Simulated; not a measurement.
**A series of single points on TiRh**

System: TiRh (P4/mmm, 2 atoms in the cell).
Method: DFT r2SCAN, scalar-relativistic, plane waves, PAW, no spin polarisation.

The 8 runs differ only in the geometry, by a strain of the cell at fixed fractional positions. Against run 4, the strain is εxx = η and εyy = η. The structure derives from an entry of the Crystallography Open Database.

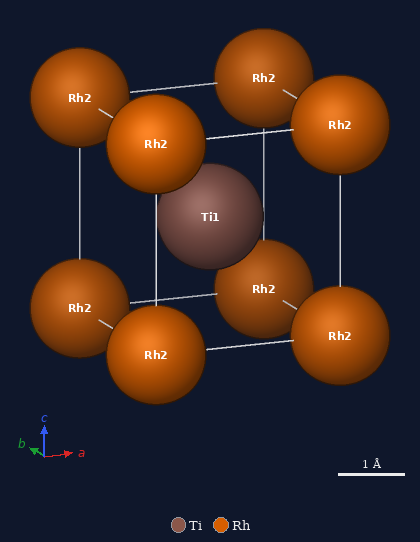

Figure 1. The structure of run 4 (spheres-only view of the cell of the calculation, seen slightly off an axis; atoms are numbered from 1 in the order of the input). An atom can appear more than once, as a periodic image.

## Input of run 4
```yaml
crystal:
  lattice:
    - [3.0627, 0.0, 0.0]
    - [0.0, 3.0627, 0.0]
    - [0.0, 0.0, 3.35]
  atoms:
    - { symbol: Ti, position: [0.5, 0.5, 0.5] }
    - { symbol: Rh, position: [0.0, 0.0, 0.0] }
basis:
  ecutwfc: 500
kpoints:
  mp_grid: { grid: [16, 16, 14] }
hamiltonian:
  xc: r2scan
scf:
  occupations: { method: gaussian, width: 0.15 }
output:
  forces: true
  stress: true
  eigenvalues: true
```

Command:
```bash
dft run input.yaml --threads 1 --pin off --max-ram 2560MiB --backend cpu --events-out ev --progress --plain --runs-dir out
```

Lattice vectors (Å) and fractional positions of run 4:
```
   3.062700    0.000000    0.000000
   0.000000    3.062700    0.000000
   0.000000    0.000000    3.350000
Ti  0.500000  0.500000  0.500000
Rh  0.000000  0.000000  0.000000
```

Run 5 differs from it as follows:
```diff
-    - [3.0627, 0.0, 0.0]
-    - [0.0, 3.0627, 0.0]
+    - [3.1374, 0.0, 0.0]
+    - [0.0, 3.1374, 0.0]
```

## Results, with one run withheld

| run | strain parameter η (%) | free energy per atom, from the lowest run given (meV) | pressure (GPa) |
| --- | --- | --- | --- |
| 1 | −9.7561 | 204.24 | 38.94 |
| 2 | −7.3171 | 66.18 | 21.45 |
| 3 | −4.8780 | 0.00 | 7.70 |
| 4 | 0.0000 | 30.75 | −11.40 |
| 5 | 2.4390 | ? | ? |
| 6 | 4.8780 | 210.58 | −22.63 |
| 7 | 6.0976 | 271.54 | −24.58 |
| 8 | 7.3171 | 337.38 | −26.27 |

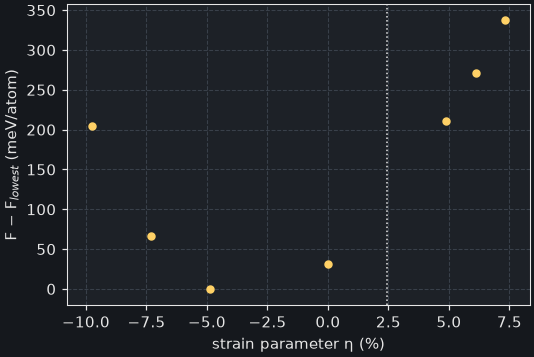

Figure 2. Free energy per atom of the runs given; the dotted line marks run 5.

What should run 5 give?

A cubic polynomial in the coordinate, fitted to the 7 runs given, misses them by at most 1.55 meV per atom. With x = η + 0.5226, it reads F = 17.316 + 20.99 x + 3.4039 x² − 0.11405 x³ (meV per atom). At run 5 it gives 106.37 meV per atom, and the run itself gives 106.16. The fit has its minimum at η = −3.2358 %.

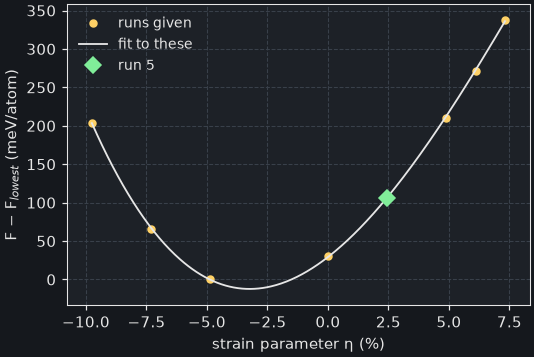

Figure 3. The fit and the withheld run.

## Output, shortened to warnings, some set-up lines, iterations and results (run 5)
```
Basis set: ecut = 500 eV, 833 PW (Γ), exchange–correlation on 96×96×100 points (64 copies of the dense FFT grid, shifted against one another)
Symmetry: 16 space group operations
k-points: 360 of 3584
Initial density: superposition of atomic densities (neutral atoms: chi_scale 0, normalization atom), corrected by the library's trained network
[...]
SCF iter   1: F=—  HF=-8921.058712 eV  |F-HF|=—  |Δ(HF+E_count)|=         —  Δρ=3.23e-2  dr2=5.90e-1  dr2_τ=2.78e-2  ethr=1.77e-3  ⟨swp⟩=4.2  Hψ=26475  notcnv=0
SCF iter   2: F=—  HF=-8921.045997 eV  |F-HF|=—  |Δ(HF+E_count)|=   1.27e-2  Δρ=3.32e-2  dr2=5.06e-1  dr2_τ=6.36e-2  ethr=1.77e-3  ⟨swp⟩=2.0  Hψ=11085  notcnv=0  defer=3
SCF iter   3: F=—  HF=-8921.013987 eV  |F-HF|=—  |Δ(HF+E_count)|=   3.20e-2  Δρ=3.67e-3  dr2=2.32e-3  dr2_τ=2.49e-4  ethr=1.74e-3  ⟨swp⟩=2.0  Hψ=8243  notcnv=0  defer=3
SCF iter   4: F=—  HF=-8921.015497 eV  |F-HF|=—  |Δ(HF+E_count)|=   1.51e-3  Δρ=4.20e-3  dr2=6.57e-3  dr2_τ=5.48e-4  ethr=8.01e-6  ⟨swp⟩=2.1  Hψ=9827  notcnv=0  defer=3
SCF iter   5: F=—  HF=-8921.015561 eV  |F-HF|=—  |Δ(HF+E_count)|=   6.44e-5  Δρ=4.98e-4  dr2=2.80e-5  dr2_τ=4.17e-6  ethr=8.01e-6  ⟨swp⟩=2.4  Hψ=10513  notcnv=0  defer=3
SCF iter   6: F=—  HF=-8921.015592 eV  |F-HF|=—  |Δ(HF+E_count)|=   3.05e-5  Δρ=1.80e-4  dr2=1.61e-5  dr2_τ=6.05e-7  ethr=9.67e-8  ⟨swp⟩=2.0  Hψ=12146  notcnv=0  defer=3
SCF iter   7: F=—  HF=-8921.015591 eV  |F-HF|=—  |Δ(HF+E_count)|=   1.06e-6  Δρ=2.59e-5  dr2=1.23e-7  dr2_τ=4.22e-9  ethr=5.55e-8  ⟨swp⟩=1.6  Hψ=7270  notcnv=0  defer=3
SCF iter   8: F=-8921.015591 eV  HF=-8921.015591 eV  |F-HF|=3.29e-9  |Δ(HF+E_count)|=   6.01e-8  Δρ=4.47e-6  dr2=5.37e-9  dr2_τ=4.20e-10  ethr=3.45e-10  ⟨swp⟩=5.0  Hψ=26068  …
SCF 1 converged in 8 iterations: F = -8921.015591 eV  dr2 = 5.37e-9
SCF converged after 8 iterations
Free energy (F): -8921.015591 eV
Harris-Foulkes:  -8921.015591 eV  (|F-HF|=3.29e-9)
Internal energy: -8920.983239 eV  (E = F + TS)
E sigma→0 (E₀):  -8920.999415 eV
Entropy (-TS):   -0.032352 eV (-16.176 meV/atom)
Fermi energy:    16.439152 eV
--- Per-component energies (eV) ---
  E_band       = -345.787623
  E_kinetic    = 840.368293
  E_local      = -2642.907255  (includes V_loc(G=0)·N_el)
  E_nonlocal   = 361.320536
  E_hartree    = 981.842016
  E_xc         = -308.519628
  E_vxc        = -445.753829  (∫ρ·V_xc dr)
  E_paw        = -4659.886820  (= ΣΔE_a)
  E_vpaw       = -453.227557  (= ΣTr[D̂ρ^β])
  E_aug_tail   = 0.000798  (compensation charges beyond the density's cutoff)
  E_vtau       = 30.726012  (kinetic-family band-sum trace: ∫τ·v_τ [+ j·A + Jᵃ·Aᵃ] dr)
  E_ewald      = -3492.577762
  E_core_change = -0.623417  (= ΣΔE_core)
  E_smearing   = -0.032352  (= −TS)
  E_closure    = 0.000000  (closes the sum)
  Σ components = -8921.015591   (vs F -8921.015591, Δ=0.00e0)
--- Forces (eV/Å), atoms counted from 1 ---
  atom   1  Ti     0.00000000    -0.00000000    -0.00000000
  atom   2  Rh    -0.00000000     0.00000000     0.00000000
  max |Σ_I F_I| component: 2.37e-29 eV/Å
--- Stress (GPa, compression-positive) ---
      -18.592087      -0.000000       0.000000
       -0.000000     -18.592087      -0.000000
        0.000000      -0.000000     -16.165404
  P = ⅓ Tr σ = -17.7832 GPa (-177.832 kbar)
```

Cost: 8 timed runs behind this (r2SCAN single point; inputs of 2 atoms) took 19 to 29 s of wall time each (median 21 s), on one thread of Arm Neoverse V2. The hosts were shared, and the program was a development build.
